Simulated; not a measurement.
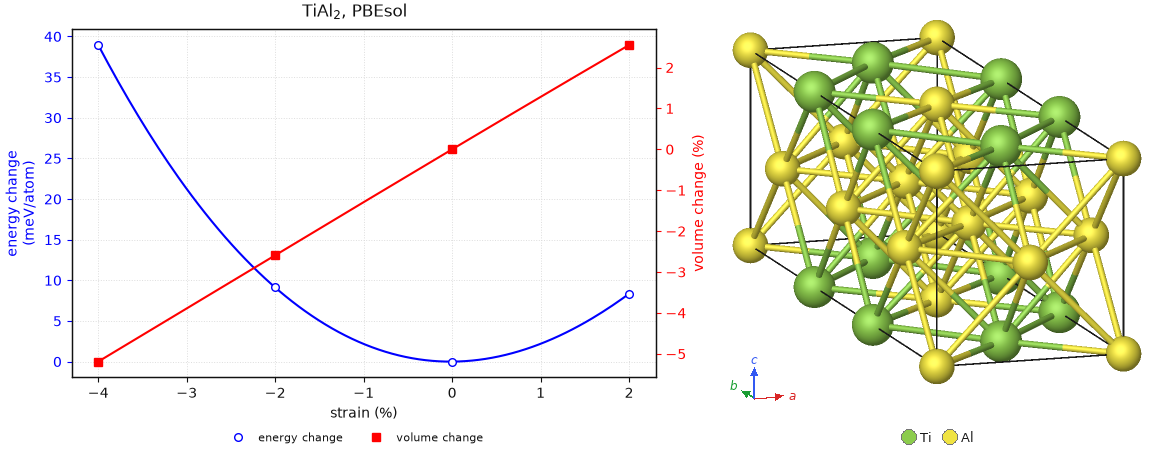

The figure shows the energy change and volume change against strain for TiAl₂, space group Cmmm (No. 65). The cell is drawn beside the plot.

Cell as given: a = 3.901 Å, b = 12.053 Å, c = 3.972 Å, α = 90.00°, β = 90.00°, γ = 90.00°; 12 atoms.

Method: energy, stress and cell of a relaxed crystal along a series of strains, atoms and what the cell freedom names relaxed within the symmetry; plane waves with PAW datasets, Γ-centred k mesh; energies extrapolated to zero smearing. Level: PBEsol, no spin polarisation.

wave cutoff 420 eV; k mesh 10×4×10; occupations Gaussian; smearing width 0.1 eV; strain kind biaxial in the ab plane; cell freedom length and tilt of c free.

Question: Is the given structure stable along this path?

Answer: Yes: the energy rises on both sides of the starting structure, which is therefore a minimum along this path.

Question: Read off the course of the volume change.

Answer: It rises from −5.19 % at strain −4 % to 2.55 % at 2 %.

Question: Is there a gap?

Answer: No, the levels on the k mesh show a metal at every point.

Wall time of the runs with 12 atoms in the input: PBEsol single point, 1.8 min on one thread of AMD EPYC (Zen 3); PBEsol cell relaxation (3 runs), 5.3 to 6.2 min each on one thread of Arm Neoverse V1. Each time covers all that its run computed. The hosts were shared, and the program was a development build.
